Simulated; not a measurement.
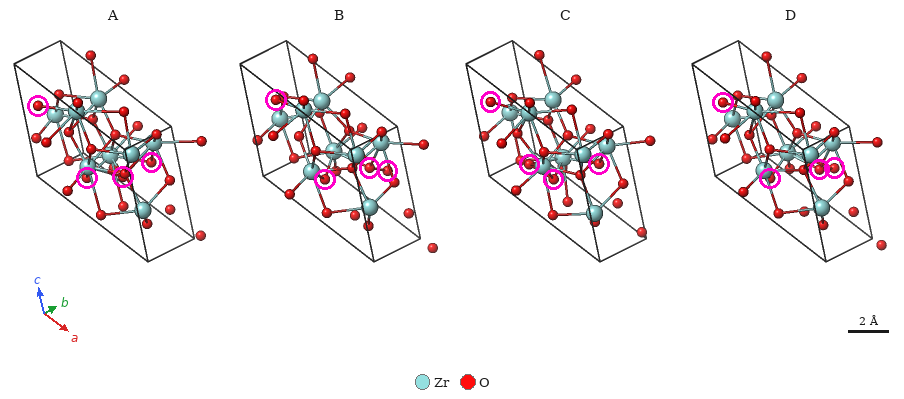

4 geometries from a converged minimum-energy path of a defect cell of composition Zr$_{8}$O$_{17}$ (25 atoms in the cell), shuffled. Style: ball-and-stick. Shown: the simulation cell (origin moved), slightly off an axis. The atoms that move most are ringed. Bonds to atoms that aren't drawn are left out.

All numbers below come from an electronic-structure code, DFT PBE, scalar-relativistic, plane waves, PAW. Set-up: plane-wave cutoff 420 eV; k-point mesh 2 × 2 × 2; Gaussian smearing 0.02 eV; 5 movable images; climbing image.

Question: One of them is the converged climbing image. Which?

Answer: A. In order along the path, whose images run from 0 to 6: C (image 1, +0.32 eV), A (image 3, +2.00 eV), D (image 5, +0.32 eV), B (image 6, 0.00 eV). An O atom travels furthest, 2.61 Å from end to end, along [3 3 2], on a path that bends up to 0.61 Å away from the straight line. It doesn't move alone: O (1.33 Å), O (1.74 Å), O (1.44 Å), O (1.74 Å) move with it.

Limits of the set-up: the periodic images lie only 7.2 Å apart, so the values are limited by the cell's size.

Cost: 8.4 min on 4 threads of Intel(R) Xeon(R) Platinum 8259CL CPU @ 2.50GHz (Skylake/Cascade Lake) (shared host), peak memory 1.8 GiB.
